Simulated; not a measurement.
**Run report: MoSeS, band-structure calculation (part 2 of 2)**

MoSeS (6 atoms in the cell); DFT, HSE06, plane waves, PAW, no spin polarisation; cutoff 420 eV, 6×6×2 k-mesh, fixed occupations. The structure derives from a Materials Project entry. The geometry comes from this level: r2scan-rvv10 (a point of a series of strains). It belongs to a series of runs on one base structure; here: uniaxial_y strain +2.3%.

Geometry of the input (Å; fractional positions):
```
3.2365  0.0000  0.0000
-1.6182  2.8673  0.0000
0.0000  0.0000  12.7674
Mo 0.3325  0.6650  0.0508
Mo 0.6672  0.3344  0.5511
Se 0.3353  0.6706  0.6818
Se 0.3353  0.6706  0.4204
S  0.6649  0.3297  -0.0687
S  0.6649  0.3297  0.1703
```

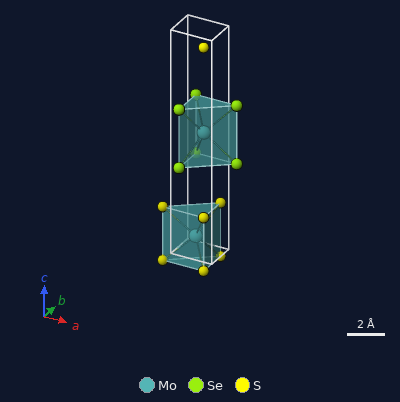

Figure 1. The structure (polyhedral view of the cell of the calculation, seen slightly off an axis; polyhedra are completed across the faces of the cell).

Output, continued
```
SCF iter   1: F=—  HF=-22666.801395 eV  |F-HF|=—  |Δ(HF+E_count)|=         —  Δρ=7.79e-5  dr2=6.42e-6  ethr=9.43e-7  ⟨swp⟩=2.5  Hψ=2383  notcnv=0
preconditioner: auto → none  [insulator: Δε(μ)=0.766 eV  Ē_g=8.548 eV  n_scr=40 (ndim 8)  ℏωp=20.5 eV  f_vac=0.042]
SCF iter   2: F=—  HF=-22666.801395 eV  |F-HF|=—  |Δ(HF+E_count)|=   8.00e-7  Δρ=2.60e-5  dr2=1.22e-6  ethr=6.56e-9  ⟨swp⟩=4.0  Hψ=3605  notcnv=0
SCF iter   3: F=—  HF=-22666.801402 eV  |F-HF|=—  |Δ(HF+E_count)|=   7.06e-6  Δρ=2.34e-5  dr2=3.71e-7  ethr=5.34e-10  ⟨swp⟩=4.5  Hψ=3430  notcnv=0
SCF iter   4: F=—  HF=-22666.801402 eV  |F-HF|=—  |Δ(HF+E_count)|=   9.36e-8  Δρ=6.16e-6  dr2=2.07e-7  ethr=4.61e-10  ⟨swp⟩=2.2  Hψ=2372  notcnv=0
SCF iter   5: F=—  HF=-22666.801403 eV  |F-HF|=—  |Δ(HF+E_count)|=   9.78e-7  Δρ=7.64e-6  dr2=9.97e-8  ethr=2.61e-11  ⟨swp⟩=5.1  Hψ=3465  notcnv=0  defer=4
SCF iter   6: F=—  HF=-22666.801403 eV  |F-HF|=—  |Δ(HF+E_count)|=   1.91e-8  Δρ=1.30e-6  dr2=4.15e-8  ethr=2.61e-11  ⟨swp⟩=3.1  Hψ=3006  notcnv=0
SCF iter   7: F=—  HF=-22666.801403 eV  |F-HF|=—  |Δ(HF+E_count)|=   1.39e-7  Δρ=2.53e-6  dr2=8.49e-9  ethr=8.07e-12  ⟨swp⟩=5.2  Hψ=3219  notcnv=0  defer=8
SCF iter   8: F=—  HF=-22666.801403 eV  |F-HF|=—  |Δ(HF+E_count)|=   2.13e-8  Δρ=1.45e-6  dr2=3.26e-9  ethr=8.02e-12  ⟨swp⟩=5.0  Hψ=2748  notcnv=0  defer=14
SCF iter   9: F=-22666.801403 eV  HF=-22666.801403 eV  |F-HF|=1.96e-10  |Δ(HF+E_count)|=   3.27e-9  Δρ=2.34e-7  dr2=2.61e-10  ethr=4.00e-12  ⟨swp⟩=5.0  Hψ=2921  notcnv=0  defer=10
SCF 3 converged in 9 iterations: F = -22666.801403 eV  dr2 = 2.61e-10
  Residual-converged pass: ⟨swp⟩=3.0  Hψ=2466  notcnv=0  max |occ|·‖R‖ = 7.6e-7 eV (tolerance 7.7e-7 eV)  dr2=2.62e-10  dr2_onsite=5.20e-12  max |Δocc| = 0.0e0
hybrid outer 2: dexx = +1.349e-5 eV, tail = 7.33e-8 eV, Δε = 3.19e-3 eV (about 1.06e-4 eV left of the loop's levels), ΔF = 1.22e-2 eV/Å (tail 1.55e-3)
Exchange kernel: α = 0.2500, screened, ω = 0.2079 Å⁻¹, Wigner–Seitz truncation, v(0) = 1045.0697 eV·Å³, q-mesh 6×6×2, nearest image of the exchange supercell L = 19.42 Å, pair-density grid 20×20×90, without the augmentation charges, whose exchange is taken in its separable form by FFT convolution over the k-point mesh (the finest that the files' search goes to), smooth part of the exact exchange by density-matrix convolution
Frozen-core exchange: fock
SCF iter   1: F=—  HF=-22666.801404 eV  |F-HF|=—  |Δ(HF+E_count)|=         —  Δρ=2.17e-6  dr2=3.05e-9  ethr=5.09e-10  ⟨swp⟩=4.0  Hψ=2612  notcnv=0
preconditioner: auto → none  [insulator: Δε(μ)=0.768 eV  Ē_g=8.548 eV  n_scr=40 (ndim 8)  ℏωp=20.5 eV  f_vac=0.042]
SCF iter   2: F=-22666.801404 eV  HF=-22666.801404 eV  |F-HF|=2.96e-9  |Δ(HF+E_count)|=   1.16e-9  Δρ=1.41e-6  dr2=3.40e-9  ethr=4.07e-12  ⟨swp⟩=5.0  Hψ=3579  notcnv=0  defer=3
SCF 4 converged in 2 iterations: F = -22666.801404 eV  dr2 = 3.40e-9
  Residual-converged pass: ⟨swp⟩=2.2  Hψ=2042  notcnv=0  max |occ|·‖R‖ = 1.3e-6 eV (tolerance 1.3e-6 eV)  dr2=3.40e-9  dr2_onsite=1.04e-10  max |Δocc| = 0.0e0
hybrid outer 3: dexx = +1.758e-9 eV, tail = 7.03e-9 eV, Δε = 1.90e-4 eV (about 1.03e-4 eV left of the loop's levels), ΔF = 1.45e-4 eV/Å (tail 8.20e-4)
the search or the solves at the SCF's close seem to have found levels that the self-consistency loop had missed (the run counts 2). By its estimate they hold under 1e-12 electrons; where the run keeps them, the occupations were computed again with them
NSCF: frozen V_eff on 7 k-points
hybrid SCF converged: 3 outer / 20 inner (+9 warm-up), last move |dexx| = 1.76e-9 eV, tail = 7.03e-9 eV
Stability not checked: this state was not tested for a lower state beside it, because the functional holds exact exchange (a hybrid, or Hartree-Fock), whose exchange loop this test does not read (fock_operator; see scf.lower_state_search)
Free energy (F): -22666.801404 eV
Frozen-core exchange: fock
Harris-Foulkes:  -22666.801404 eV  (|F-HF|=2.96e-9)
Internal energy: -22666.801404 eV  (E = F + TS)
E sigma→0 (E₀):  -22666.801404 eV
Fermi energy:    10.755978 eV
--- Per-component energies (eV) ---
  E_band       = -1196.339563
  E_kinetic    = 1327.645924
  E_local      = -10170.213171  (includes V_loc(G=0)·N_el)
  E_nonlocal   = -853.950484
  E_hartree    = 4675.909499
  E_xc         = -617.814240
  E_vxc        = -662.238433  (∫ρ·V_xc dr)
  E_exx        = -242.560316  (= α·E_x^exact, valence–valence)
  E_paw        = -11337.436109  (= ΣΔE_a)
  E_vpaw       = 295.718608  (= ΣTr[D̂ρ^β])
  E_aug_tail   = -0.001116  (compensation charges beyond the density's cutoff)
  E_ewald      = -5445.174246
  E_core_change = -3.207146  (= ΣΔE_core)
  E_smearing   = -0.000000  (= −TS)
  E_closure    = 0.000000  (closes the sum)
  Σ components = -22666.801404   (vs F -22666.801404, Δ=3.64e-12)
--- Forces (eV/Å), atoms counted from 1 ---
  atom   1  Mo    -0.00000000    -0.01899269     0.00124301
  atom   2  Mo    -0.00000000     0.01750098    -0.00118284
  atom   3  Se    -0.00000000    -0.00881096    -0.36567300
  atom   4  Se     0.00000000    -0.00880760     0.36399264
  atom   5  S      0.00000000     0.00956780     0.38100328
  atom   6  S     -0.00000000     0.00954141    -0.37931211
  max |Σ_I F_I| component: 7.10e-5 eV/Å
--- Stress (GPa, compression-positive) ---
       -3.513484       0.000000      -0.000000
        0.000000      -6.838528      -0.000057
       -0.000000      -0.000057      -1.402791
  P = ⅓ Tr σ = -3.9183 GPa (-39.183 kbar)
--- Band table (eV; the first three rows and the last of 26) ---
  k-point 0: bands = ["-55.1477", "-54.2553", "-40.7537", "-40.7534", "-40.7530", "-40.7528", "-40.7075", "-40.7067", "-40.7064", "-40.7056", "-40.6901", "-40.6878", "-27.8154", "-27.6929", "-27.6585", "-27.0217", "-26.7953", "-26.7579", "-5.7179", "-5.2366", "-4.3415", "-3.9402", "3.3560", "4.5956", "6.4580", "6.6895", "7.1477", "7.8161", "7.9449", "7.9498", "8.2020", "9.2136", "9.3872", "9.5396", "9.6944", "10.7560", "13.0197", "13.1620", "13.3046", "13.5077", "14.1106"]
  k-point 1: bands = ["-55.1477", "-54.2553", "-40.7537", "-40.7534", "-40.7530", "-40.7528", "-40.7076", "-40.7067", "-40.7064", "-40.7056", "-40.6901", "-40.6878", "-27.8154", "-27.6929", "-27.6585", "-27.0217", "-26.7953", "-26.7579", "-5.6976", "-5.2907", "-4.1488", "-4.1029", "3.5746", "4.2131", "6.4580", "6.6895", "7.8015", "7.9445", "7.9513", "8.0449", "8.2027", "8.2371", "9.2197", "9.3868", "10.5002", "10.5189", "13.0185", "13.1611", "13.3085", "13.5103", "14.1152"]
  k-point 2: bands = ["-55.1402", "-54.2479", "-40.7535", "-40.7534", "-40.7519", "-40.7516", "-40.7077", "-40.7068", "-40.7066", "-40.7062", "-40.6895", "-40.6872", "-27.7992", "-27.7788", "-27.6772", "-27.0039", "-26.8808", "-26.7764", "-5.3367", "-4.8271", "-4.1569", "-3.7758", "3.7878", "5.0442", "5.7606", "6.3366", "7.0323", "7.0956", "7.3681", "7.4217", "8.6033", "8.6260", "8.8045", "9.5284", "9.6124", "10.0042", "12.7461", "12.9894", "13.0893", "13.4496", "13.7628"]
  k-point 25: bands = ["-55.1143", "-54.2223", "-40.7526", "-40.7518", "-40.7488", "-40.7487", "-40.7090", "-40.7087", "-40.7069", "-40.7065", "-40.6876", "-40.6851", "-27.9843", "-27.8125", "-27.7450", "-27.0814", "-26.9448", "-26.9135", "-3.8905", "-3.4968", "-3.1518", "-2.9595", "3.9611", "4.4608", "4.5964", "5.0682", "5.5267", "5.9838", "6.5762", "6.9200", "7.1852", "7.8485", "8.0888", "8.4736", "9.1440", "10.0342", "12.3826", "12.9822", "13.0639", "13.7075", "14.0409"]
```

File bands.tsv
```
# k_distance	band_0	band_1	band_2	band_3	band_4	band_5	band_6	band_7	band_8	band_9	band_10	band_11	band_12	band_13	band_14	band_15	band_16	band_17	band_18	band_19	band_20	band_21	band_22	band_23	band_24	band_25	band_26	band_27	band_28	band_29	band_30	band_31	band_32	band_33	band_34	band_35	band_36	band_37	band_38	band_39	band_40
# fermi_ev = 10.755978
# lock_threshold_ev = 1e-6
# [0, 0, 0] at k_distance = 0.000000
# [0.5, 0, 0] at k_distance = 1.114603
# [0.3333333333, 0.3333333333, 0] at k_distance = 1.750845
# [0, 0, 0.5] at k_distance = 3.046901
# [0.5, 0, 0.5] at k_distance = 4.161504
# [0.3333333333, 0.3333333333, 0.5] at k_distance = 4.797746
# [0.325521, 0.335937, -0.023437] at k_distance = 5.055805
# levels_relative_to = fermi_ev
# free_energy_ev = -22666.801404
# largest_residual_norms_ev = 2.720e-5 3.828e-5 2.121e-4 1.967e-4 2.270e-4 2.224e-4 1.608e-4 1.607e-4 1.666e-4 1.656e-4 1.759e-4 1.998e-4 9.314e-5 1.145e-4 1.102e-4 1.153e-4 1.243e-4 1.270e-4 1.092e-4 2.419e-4 2.929e-4 4.736e-4 4.227e-4 7.297e-4 9.028e-4 7.504e-4 7.228e-4 4.930e-4 1.014e-3 1.006e-3 1.049e-3 9.099e-4 8.521e-4 9.293e-4 8.831e-4 6.759e-4 9.677e-4 1.064e-3 8.184e-4 8.216e-4 8.629e-4
0.000000	-65.903684	-65.011253	-51.509660	-51.509394	-51.509008	-51.508737	-51.463525	-51.462634	-51.462424	-51.461536	-51.446089	-51.443797	-38.571416	-38.448886	-38.414520	-37.777645	-37.551254	-37.513868	-16.473903	-15.992571	-15.097435	-14.696142	-7.400017	-6.160404	-4.297993	-4.066493	-3.608237	-2.939911	-2.811074	-2.806217	-2.553990	-1.542328	-1.368767	-1.216332	-1.061583	0.000000	2.263725	2.406068	2.548632	2.751730	3.354670
1.114603	-65.870240	-64.978237	-51.509427	-51.508419	-51.504117	-51.503857	-51.465111	-51.464268	-51.463277	-51.462305	-51.443554	-51.441059	-38.781776	-38.526340	-38.500871	-37.879189	-37.700556	-37.627068	-14.633765	-14.260458	-13.888325	-13.719850	-7.244377	-6.680385	-6.094466	-5.712145	-5.596552	-4.680239	-4.532912	-3.448256	-2.893785	-2.504503	-2.445066	-1.632791	-1.067170	-1.038427	1.605790	2.164155	2.377874	2.878593	3.442783
1.750845	-65.867344	-64.975391	-51.507037	-51.506140	-51.505833	-51.505734	-51.465149	-51.464504	-51.463209	-51.462491	-51.443409	-51.440871	-38.690491	-38.661414	-38.494174	-37.788950	-37.760818	-37.693169	-14.407799	-14.148857	-13.619916	-13.559568	-6.786562	-6.019083	-5.982676	-5.597473	-5.382590	-4.936698	-4.729948	-4.173623	-4.109603	-3.904646	-3.003803	-2.657939	-1.013632	-0.188322	0.767539	1.845084	2.545722	3.134850	3.557141
3.046901	-65.903684	-65.011253	-51.509661	-51.509394	-51.509008	-51.508737	-51.463528	-51.462637	-51.462424	-51.461537	-51.446089	-51.443802	-38.571427	-38.448886	-38.414524	-37.777656	-37.551255	-37.513873	-16.453548	-16.046665	-14.904783	-14.858904	-7.181400	-6.542848	-4.298004	-4.066496	-2.954473	-2.811526	-2.804714	-2.711101	-2.553281	-2.518891	-1.536240	-1.369188	-0.255752	-0.237084	2.262500	2.405154	2.552548	2.754325	3.359235
4.161504	-65.870240	-64.978235	-51.509427	-51.508419	-51.504118	-51.503858	-51.465112	-51.464267	-51.463276	-51.462308	-51.443556	-51.441058	-38.781774	-38.526344	-38.500874	-37.879187	-37.700554	-37.627069	-14.633066	-14.262782	-13.884957	-13.721569	-7.213938	-6.724344	-6.092008	-5.902390	-5.310173	-4.683292	-4.608724	-3.453066	-2.880724	-2.495769	-2.491571	-1.609027	-1.072044	-1.044312	1.604481	2.191367	2.373784	2.876953	3.653639
4.797746	-65.867344	-64.975390	-51.507036	-51.506138	-51.505833	-51.505734	-51.465148	-51.464503	-51.463207	-51.462490	-51.443406	-51.440867	-38.690487	-38.661411	-38.494165	-37.788944	-37.760815	-37.693152	-14.407766	-14.148902	-13.619825	-13.559665	-6.782610	-6.008222	-6.003734	-5.491534	-5.343560	-5.161071	-4.750580	-4.459255	-3.745854	-3.553570	-3.244854	-2.758784	-1.011828	-0.202971	0.767534	1.849186	2.962623	3.016614	3.165997
5.055805	-65.867423	-64.975469	-51.507018	-51.506090	-51.505861	-51.505799	-51.465145	-51.464470	-51.463235	-51.462485	-51.443414	-51.440876	-38.692094	-38.659024	-38.494297	-37.791132	-37.757867	-37.693292	-14.410113	-14.150968	-13.623114	-13.562540	-6.783137	-6.020846	-5.978993	-5.600727	-5.377554	-4.936528	-4.726401	-4.179075	-4.098756	-3.902170	-3.002901	-2.661343	-1.013991	-0.188662	0.765977	1.843801	2.548626	3.127540	3.556623
```

File rho_z.tsv
```
# z_ang	rho[e/angstrom^3]
# format = dft-planar-average/11
# lattice	3.236473435	0.000000000	0.000000000
# lattice	-1.618236718	2.867334182	0.000000000
# lattice	0.000000000	0.000000000	12.767400353
# sites	6
# site	42	0.000000000	1.906750559	0.648263571
# site	42	1.618236717	0.958979513	7.036032402
# site	34	0.000000000	1.922711639	8.704540439
# site	34	0.000000000	1.922709886	5.367482857
# site	16	1.618236717	0.945423667	-0.877587594
# site	16	1.618236718	0.945427283	2.174137473
0.000000	6.154991e-1
0.141860	7.777423e-1
0.283720	9.689871e-1
0.425580	1.129489e0
0.567440	1.218362e0
0.709300	1.224184e0
0.851160	1.146701e0
0.993020	9.944855e-1
1.134880	8.040083e-1
1.276740	6.344891e-1
1.418600	5.300051e-1
1.560460	4.919522e-1
1.702320	4.859387e-1
1.844180	4.760506e-1
1.986040	4.527199e-1
2.127900	4.248534e-1
2.269760	4.041796e-1
2.411620	3.889889e-1
2.553480	3.651877e-1
2.695340	3.206610e-1
2.837200	2.580736e-1
2.979060	1.914017e-1
3.120920	1.341207e-1
3.262780	9.204401e-2
3.404640	6.428335e-2
3.546500	4.823616e-2
3.688360	4.137399e-2
3.830220	4.279388e-2
3.972080	5.215207e-2
4.113940	7.106909e-2
4.255800	1.011705e-1
4.397660	1.456667e-1
4.539520	2.055461e-1
4.681380	2.956854e-1
4.823240	4.621889e-1
4.965100	7.870052e-1
5.106960	1.324291e0
5.248820	1.903595e0
5.390680	2.112542e0
5.532540	1.771148e0
5.674400	1.195923e0
5.816260	7.561296e-1
5.958120	5.338930e-1
6.099980	4.585757e-1
6.241840	4.793470e-1
6.383700	5.826471e-1
6.525560	7.564383e-1
6.667420	9.578071e-1
6.809280	1.124493e0
6.951140	1.216489e0
7.093000	1.224713e0
7.234860	1.149142e0
7.376720	9.951405e-1
7.518580	7.958763e-1
7.660440	6.120873e-1
7.802300	4.933321e-1
7.944160	4.558378e-1
8.086020	5.098491e-1
8.227880	6.968949e-1
8.369740	1.092045e0
8.511600	1.661882e0
8.653460	2.084731e0
8.795320	1.986762e0
8.937180	1.446091e0
9.079040	8.766026e-1
9.220900	5.105380e-1
9.362760	3.203074e-1
9.504620	2.199457e-1
9.646480	1.561703e-1
9.788340	1.088212e-1
9.930200	7.614502e-2
10.072060	5.530857e-2
10.213920	4.431944e-2
10.355780	4.159571e-2
10.497640	4.705789e-2
10.639500	6.163333e-2
10.781360	8.747704e-2
10.923220	1.274100e-1
11.065080	1.826445e-1
11.206940	2.486950e-1
11.348800	3.127555e-1
11.490660	3.603639e-1
11.632520	3.865584e-1
11.774380	4.019954e-1
11.916240	4.213885e-1
12.058100	4.487983e-1
12.199960	4.735254e-1
12.341820	4.853161e-1
12.483680	4.902024e-1
12.625540	5.212202e-1
```

Summary

```json
{"quantity": "outcome", "value": "converged"}
{"quantity": "space group (tolerance 0.01 Å)", "value": "Amm2 (38)"}
{"quantity": "electrons treated", "value": "72"}
{"quantity": "free energy", "value": "−22666.8014 eV"}
{"quantity": "Fermi energy", "value": "10.756 eV"}
{"quantity": "gap on the k-point mesh", "value": "0.77 eV"}
{"quantity": "pressure", "value": "−3.92 GPa"}
{"quantity": "largest force (length of the vector)", "value": "0.381 eV/Å"}
{"quantity": "hardware", "value": "4 threads of Arm Neoverse V2, 24 GiB of memory available, shared host"}
{"quantity": "wall time", "value": "2.2 min (CPU time 8.2 min)"}
{"quantity": "peak memory", "value": "3.3 GiB"}
```

Notes

The program warns: the exchange loop's threshold is looser than advised for the stress; the SCF threshold is looser than advised for the printed stress.
